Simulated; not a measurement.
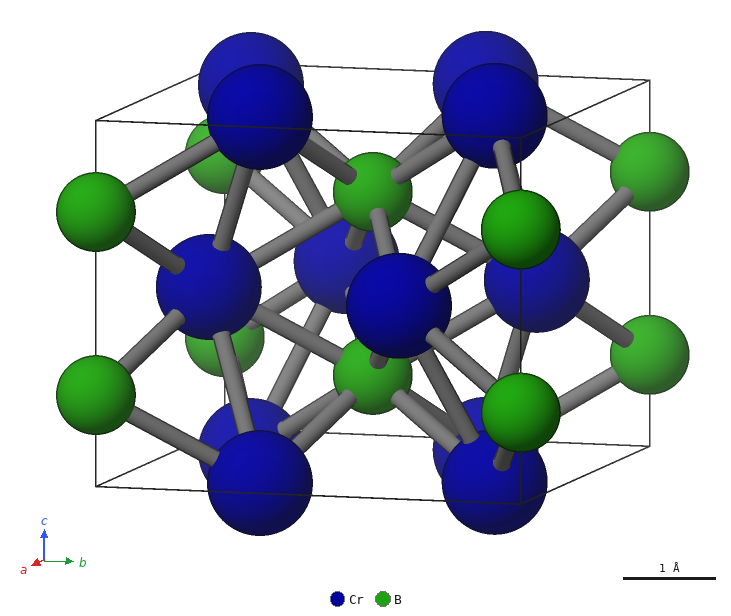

The figure gives a ball-and-stick picture of the atoms, viewed slightly off an axis. The lines enclose the conventional unit cell; boundary atoms appear with their images.

Size of the cell: a = 4.874 Å, b = 4.874 Å, c = 4.056 Å, α = 90.00°, β = 90.00°, γ = 90.00°.

Bonds shown: B–Cr up to 2.63 Å, Cr–Cr up to 2.48 Å (cut-off distances).

The composition is Cr2B.

**What kind of lattice is this?**

Body-centred tetragonal.

**Which of the 230 space groups is it?**

I4/mcm (No. 140), with Cr on 8h and B on 4a.

**In how many dimensions do the bonds extend?**

The bonds build a three-dimensional framework.

The initial geometry was a structure based on an entry of the Crystallography Open Database. The cell was then strained or its atoms displaced on purpose. It was relaxed at fixed volume with DFT PBEsol, scalar-relativistic, plane waves, PAW.

At this level of theory the run's own cell isn't at rest (compressed, at 52 GPa), so its distances can differ from those at equilibrium, the more so the softer the solid.

Timing: a run of the PBEsol fixed-volume relaxation behind this (6 atoms in its input) took 78 s (wall time) on one thread of Arm Neoverse V1, with a peak memory of 0.51 GiB. The host was shared, and the program was a development build.
